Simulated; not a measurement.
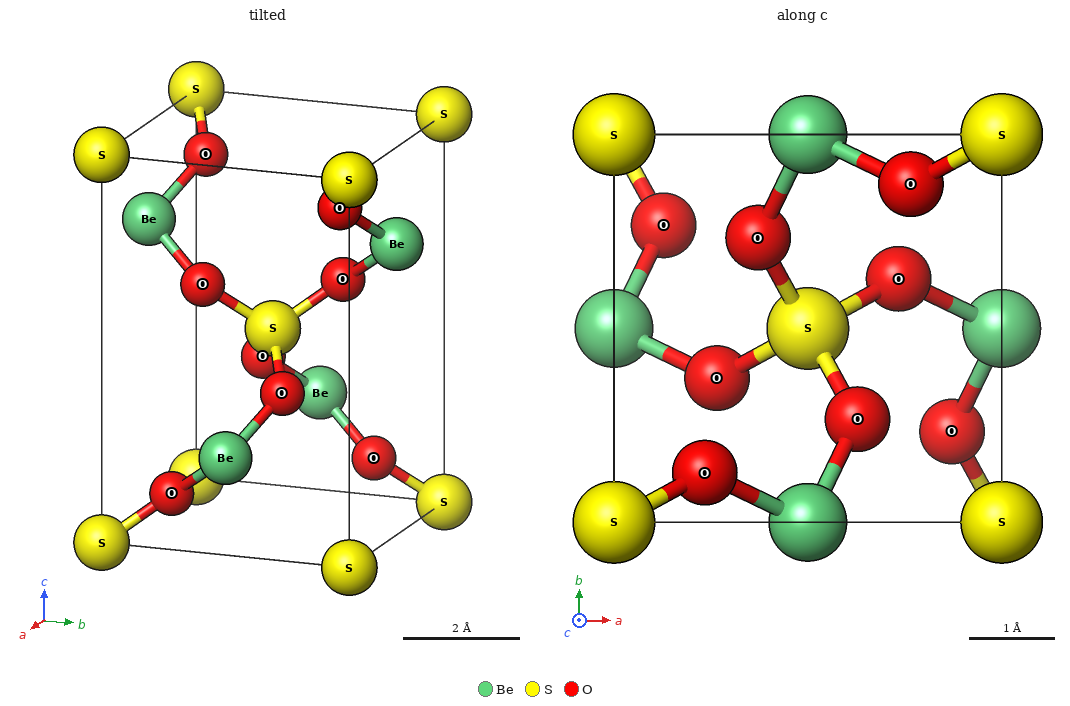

We look at a ball-and-stick model of the crystal slightly off an axis and along the c axis. Atoms at the boundary of the conventional unit cell (the box) are drawn once for each face, edge or corner they touch. Cell: a = 4.60 Å, b = 4.60 Å, c = 6.98 Å, α = 90.00°, β = 90.00°, γ = 90.00°.

Starting structure: a structure as deposited in the Crystallography Open Database. Earlier steps of the study may have refined or changed the cell and positions. An electronic-structure calculation with the program was run on it.

Question: Caption:

Answer: The formula is BeSO4. Space group I-4 (No. 82), lattice body-centred tetragonal. One cell contains 2 Be, 2 S, 8 O, 12 atoms in all. Each Be atom has four O in a tetrahedral arrangement at about 1.6 Å around it. S bonds to four O in a tetrahedral arrangement at about 1.5 Å. The neighbours of O is one Be and one S in a bent arrangement (about 1.6 Å to Be, 1.5 Å to S). The bonds build a three-dimensional framework.

All computed values are from DFT PBE, scalar-relativistic, plane waves, PAW. Settings: 420 eV cutoff, k-points about 0.24 Å⁻¹ apart, Gaussian smearing of 0.02 eV, no spin polarisation.

Question: What is the band gap, if any?

Answer: An insulator at this level, with a gap of 6.90 eV, indirect.

Question: How charged are the atoms, by the Bader scheme?

Answer: Be +1.76 e; S +3.95 e; O -1.43 e.

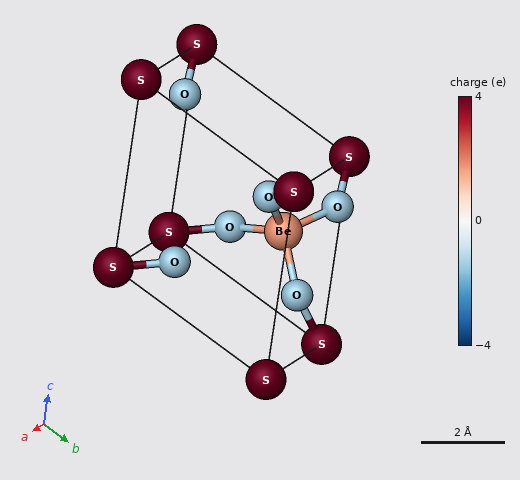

The atoms coloured by those charges. The run's cell of 6 atoms is drawn in a reduced setting, so axes and origin can differ from the first picture.

Question: Is the structure relaxed at this level of theory?

Answer: Yes. All forces vanish to within 0.01 eV/Å. The pressure is 0.0 GPa, close to zero.

Time and hardware: the PBE single point behind this (6 atoms in its input) needed 2.4 min of wall time on one thread of Arm Neoverse V2. The command was `dft run input.yaml --threads 1 --pin off --max-ram 2560MiB --backend cpu --events-out ev --progress --plain --runs-dir out`. The host was shared, so the time is rough. The program was a development build.
